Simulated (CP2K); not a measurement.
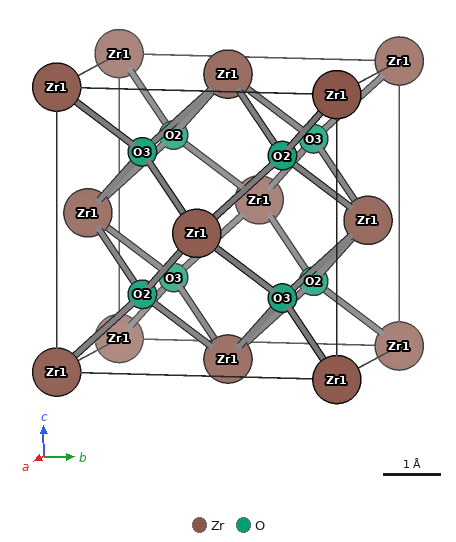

*The input geometry (ball-and-stick view of the cell 4 times as large as that of the calculation, set on its symmetry axes, seen slightly off an axis; atoms are numbered from 1 in the order of the input). An atom can appear more than once, as a periodic image.*

Near neighbours in the periodic cell (some may lie outside the picture): Zr has 8 O at 2.20 Å; O has 4 Zr at 2.20 Å.

ZrO2: single-point calculation

System: ZrO2 (Fm-3m, 3 atoms in the cell).
Method: with the settings of its input (CP2K 2026.2).

The structure derives from an entry of the Crystallography Open Database. Some settings of this run were made unusual or wrong on purpose. The geometry comes from this level: r2SCAN.

The input
```
&GLOBAL
 PROJECT run
 RUN_TYPE ENERGY_FORCE
 PRINT_LEVEL LOW
&END GLOBAL
&FORCE_EVAL
 METHOD QS
 STRESS_TENSOR ANALYTICAL
 &DFT
  BASIS_SET_FILE_NAME BASIS_MOLOPT
  POTENTIAL_FILE_NAME GTH_POTENTIALS
  &QS
   EXTRAPOLATION USE_GUESS
  &END QS
  &MGRID
   CUTOFF 500
   REL_CUTOFF 50
  &END MGRID
  &XC
   &XC_FUNCTIONAL PBE
   &END XC_FUNCTIONAL
  &END XC
  &KPOINTS
   SCHEME MONKHORST-PACK 5 5 5
   SYMMETRY F
   FULL_GRID F
  &END KPOINTS
  &SCF
   ADDED_MOS 9
   EPS_SCF 1e-6
   MAX_SCF 80
   &DIAGONALIZATION
   &END DIAGONALIZATION
   &MIXING
    METHOD BROYDEN_MIXING
    ALPHA 1.5
   &END MIXING
   &SMEAR
    METHOD FERMI_DIRAC
    ELECTRONIC_TEMPERATURE [K] 232
   &END SMEAR
   &PRINT
    &ITERATION_INFO
    &END ITERATION_INFO
   &END PRINT
  &END SCF
  &PRINT
   &BAND_STRUCTURE
    FILE_NAME bands.bs
    ADDED_MOS 6
    &KPOINT_SET
     UNITS B_VECTOR
     SPECIAL_POINT 0.00000000 0.00000000 0.00000000
     NPOINTS 0
    &END KPOINT_SET
    &KPOINT_SET
     UNITS B_VECTOR
     SPECIAL_POINT 0.50000000 0.00000000 0.50000000
     NPOINTS 0
    &END KPOINT_SET
    &KPOINT_SET
     UNITS B_VECTOR
     SPECIAL_POINT 0.62500000 0.25000000 0.62500000
     NPOINTS 0
    &END KPOINT_SET
    &KPOINT_SET
     UNITS B_VECTOR
     SPECIAL_POINT 0.37500000 0.37500000 0.75000000
     NPOINTS 0
    &END KPOINT_SET
    &KPOINT_SET
     UNITS B_VECTOR
     SPECIAL_POINT 0.50000000 0.50000000 0.50000000
     NPOINTS 0
    &END KPOINT_SET
    &KPOINT_SET
     UNITS B_VECTOR
     SPECIAL_POINT 0.50000000 0.25000000 0.75000000
     NPOINTS 0
    &END KPOINT_SET
    &KPOINT_SET
     UNITS B_VECTOR
     SPECIAL_POINT 0.00000000 0.50000000 0.50000000
     NPOINTS 0
    &END KPOINT_SET
   &END BAND_STRUCTURE
  &END PRINT
 &END DFT
 &SUBSYS
  &CELL
   A 3.59876852 0.00000000 0.00000000
   B 1.79938426 3.11662496 0.00000000
   C 1.79938426 1.03887499 2.93838219
  &END CELL
  &COORD
   SCALED
   Zr -0.00000000 0.00000000 0.00000000
   O 0.25000000 0.25000000 0.25000000
   O 0.75000000 0.75000000 0.75000000
  &END COORD
  &KIND Zr
   BASIS_SET SZV-MOLOPT-SR-GTH
   POTENTIAL GTH-PBE
  &END KIND
  &KIND O
   BASIS_SET SZV-MOLOPT-SR-GTH
   POTENTIAL GTH-PBE
  &END KIND
 &END SUBSYS
 &PRINT
  &STRESS_TENSOR
  &END STRESS_TENSOR
  &FORCES
  &END FORCES
 &END PRINT
&END FORCE_EVAL
```

Hardware: 2 threads of Arm Neoverse V1, 24 GiB of memory available, shared host.

Command:
```bash
cp2k.psmp -i run.inp
```

Output
```
d605vh

 CP2K| version string:                                       CP2K version 2026.2
 CP2K|            -lib tblite libvori libbqb
 CP2K| Input file name                                                   run.inp

 GLOBAL| Force Environment number                                              1
 GLOBAL| Cholesky decomposition library                                ScaLAPACK
 GLOBAL| Direct generalized diagonalization requested                          F
 GLOBAL| Matrix multiplication library                                 ScaLAPACK

 GENERATE|  Preliminary Number of Bonds generated:                             0
 GENERATE|  Achieved consistency in connectivity generation.

 *******************************************************************************
 *******************************************************************************
 **                                                                           **
 **     #####                         ##              ##                      **
 **    ##   ##            ##          ##              ##                      **
 **   ##     ##                       ##            ######                    **
 **   ##     ##  ##   ##  ##   #####  ##  ##   ####   ##    #####    #####    **
 **   ##     ##  ##   ##  ##  ##      ## ##   ##      ##   ##   ##  ##   ##   **
 **   ##  ## ##  ##   ##  ##  ##      ####     ###    ##   ######   ######    **
 **    ##  ###   ##   ##  ##  ##      ## ##      ##   ##   ##       ##        **
 **     #######   #####   ##   #####  ##  ##  ####    ##    #####   ##        **
 **           ##                                                    ##        **
 **                                                                           **
 **                                                ... make the atoms dance   **
 **                                                                           **
 **                      J. Chem. Phys. 152, 194103 (2020)                    **
 **                                                                           **
 *******************************************************************************

 *** available. The full set of unoccupied MOs will be used. Use           ***
 *** 'ADDED_MOS -1' to always use all available MOs and to get rid of this ***
 *** warning.                                                              ***

 TOTAL NUMBERS AND MAXIMUM NUMBERS

  Total number of            - Atomic kinds:                                   2
                             - Atoms:                                          3
                             - Shell sets:                                     3
                             - Shells:                                         8
                             - Primitive Cartesian functions:                 17
                             - Cartesian basis functions:                     19
                             - Spherical basis functions:                     18

  Maximum angular momentum of- Orbital basis functions:                        2
                             - Local part of the GTH pseudopotential:          2
                             - Non-local part of the GTH pseudopotential:      4

 SCF PARAMETERS         Density guess:                                    ATOMIC
                        --------------------------------------------------------
                        max_scf:                                              80
                        max_scf_history:                                       0
                        max_diis:                                              4
                        --------------------------------------------------------
                        eps_scf:                                        1.00E-06
                        eps_scf_history:                                0.00E+00
                        eps_diis:                                       1.00E-01
                        eps_eigval:                                     1.00E-05
                        --------------------------------------------------------
                        level_shift [a.u.]:                             0.000000
                        added MOs                                         6    0
                        --------------------------------------------------------
                        Mixing method:                            BROYDEN_MIXING
                                                charge density mixing in g-space
                        --------------------------------------------------------
                        Smear method:                                FERMI_DIRAC
                        Electronic temperature [K]:                        232.0
                        Electronic temperature [a.u.]:                  7.35E-04
                        Accuracy threshold:                             1.00E-10
                        --------------------------------------------------------
                        No outer SCF

 Extrapolation method: initial_guess

 Number of electrons:                                                         24
 Number of occupied orbitals:                                                 12
 Number of molecular orbitals:                                                18

 Number of orbital functions:                                                 18
 Number of independent orbital functions:                                     18

 SCF WAVEFUNCTION OPTIMIZATION

  ------------------------------------------------------------------------------
     1 NoMix/Diag. 0.15E+01    0.5     1.93697994       -79.6010585401 -7.96E+01
     2 Broy./Diag. 0.15E+01    0.8     2.16932725       -80.3027549702 -7.02E-01
     3 Broy./Diag. 0.15E+01    0.8     1.99146942       -83.9274185665 -3.62E+00
     4 Broy./Diag. 0.15E+01    0.8     0.05996330       -78.7439727898  5.18E+00
     5 Broy./Diag. 0.15E+01    0.8     0.05699522       -78.9934058523 -2.49E-01
     6 Broy./Diag. 0.15E+01    0.8     0.00949582       -79.2544947487 -2.61E-01
     7 Broy./Diag. 0.15E+01    0.8     0.00027778       -79.2950976070 -4.06E-02
     8 Broy./Diag. 0.15E+01    0.8     0.00044715       -79.2962814220 -1.18E-03
     9 Broy./Diag. 0.15E+01    0.8     0.00006534       -79.2938776724  2.40E-03
    10 Broy./Diag. 0.15E+01    0.8     0.00004385       -79.2937438381  1.34E-04
    11 Broy./Diag. 0.15E+01    0.8     0.00000297       -79.2937987471 -5.49E-05
    12 Broy./Diag. 0.15E+01    0.8     0.00000009       -79.2938012709 -2.52E-06

  *** SCF run converged in    12 steps ***

  Electronic density on regular grids:        -23.9999999911        0.0000000089
  Core density on regular grids:               23.9999999989       -0.0000000011
  Total charge density on r-space grids:        0.0000000077
  Total charge density g-space grids:           0.0000000077

  Overlap energy of the core charge distribution:               0.00000000000053
  Self energy of the core charge distribution:               -169.48145674403702
  Core Hamiltonian energy:                                     44.43588803804184
  Hartree energy:                                              59.04330586071315
  Exchange-correlation energy:                                -13.29153842564045
  Electronic entropic energy:                                  -0.00000000000031
  Fermi energy:                                                 0.47758018387922

  Total energy:                                               -79.29380127092226
  Total energy (extrapolated to T->0):                        -79.29380127092210

 KPOINTS| Band Structure Calculation
 KPOINTS| Number of k-point sets                                               7
 KPOINTS| Number of added MOs/bands                                            6
 KPOINTS| Number of k-points in set    1                                       1
 KPOINTS| In units of b-vector [2pi/Bohr]
 KPOINTS| Special point     1 not specifi     0.000000     0.000000     0.000000
 KPOINTS| Time for k-point line                                            0.003
 KPOINTS| Number of k-points in set    2                                       1
 KPOINTS| In units of b-vector [2pi/Bohr]
 KPOINTS| Special point     1 not specifi     0.500000     0.000000     0.500000
 KPOINTS| Time for k-point line                                            0.003
 KPOINTS| Number of k-points in set    3                                       1
 KPOINTS| In units of b-vector [2pi/Bohr]
 KPOINTS| Special point     1 not specifi     0.625000     0.250000     0.625000
 KPOINTS| Time for k-point line                                            0.003
 KPOINTS| Number of k-points in set    4                                       1
 KPOINTS| In units of b-vector [2pi/Bohr]
 KPOINTS| Special point     1 not specifi     0.375000     0.375000     0.750000
 KPOINTS| Time for k-point line                                            0.003
 KPOINTS| Number of k-points in set    5                                       1
 KPOINTS| In units of b-vector [2pi/Bohr]
 KPOINTS| Special point     1 not specifi     0.500000     0.500000     0.500000
 KPOINTS| Time for k-point line                                            0.003
 KPOINTS| Number of k-points in set    6                                       1
 KPOINTS| In units of b-vector [2pi/Bohr]
 KPOINTS| Special point     1 not specifi     0.500000     0.250000     0.750000
 KPOINTS| Time for k-point line                                            0.003
 KPOINTS| Number of k-points in set    7                                       1
 KPOINTS| In units of b-vector [2pi/Bohr]
 KPOINTS| Special point     1 not specifi     0.000000     0.500000     0.500000
 KPOINTS| Time for k-point line                                            0.003

 ENERGY| Total FORCE_EVAL ( QS ) energy [hartree]            -79.293801353205367

 FORCES| Atomic forces [hartree/bohr]
 FORCES|   Atom     x               y               z               |f|
 FORCES|      1 -2.45528359E-14  3.87205317E-08  3.21683532E-08   5.03396714E-08
 FORCES|      2  4.20383332E-08  9.05499800E-08  6.47434009E-08   1.18988354E-07
 FORCES|      3 -4.20383014E-08 -1.29282542E-07 -9.69072152E-08   1.66949701E-07
 FORCES| Sum     7.30539620E-15 -1.20298279E-11  4.53885364E-12
 FORCES| Total atomic force                                       1.28576049E-11

 STRESS| Analytical stress tensor [bar]
 STRESS|                        x                   y                   z
 STRESS|      x        8.24553844992E+04   1.72950087984E+01   1.22294182343E+01
 STRESS|      y        1.72950087984E+01   8.24385651640E+04   5.15763462209E+00
 STRESS|      z        1.22294182343E+01   5.15763462209E+00   8.24355953188E+04
 STRESS| 1/3 Trace                                             8.24431816607E+04
 STRESS| Determinant                                           5.60356215793E+14

 STRESS| Eigenvectors and eigenvalues of the analytical stress tensor [bar]
 STRESS|                        1                   2                   3
 STRESS| Eigenvalues   8.24267489155E+04   8.24317349256E+04   8.24710611410E+04
 STRESS|      x          -0.593901296768     -0.034529803709      0.803796580208
 STRESS|      y           0.685304261074     -0.545098642405      0.482934301745
 STRESS|      z           0.421472797997      0.837660529513      0.347398212206
```

Outcome

| quantity | value |
| --- | --- |
| outcome | converged |
| space group (tolerance 0.01 Å) | Fm-3m (225) |
| electrons treated | 24 |
| free energy | −2157.6942 eV |
| band gap | 2.06 eV |
| pressure | 8.24 GPa |
| largest force (length of the vector) | under 0.001 eV/Å |
| wall time | 11 s (CPU time 20 s) |
| peak memory | 0.24 GiB |

Some settings of this run were drawn to be unusual or wrong. It converged; results that depend on the unusual settings are not reference values.
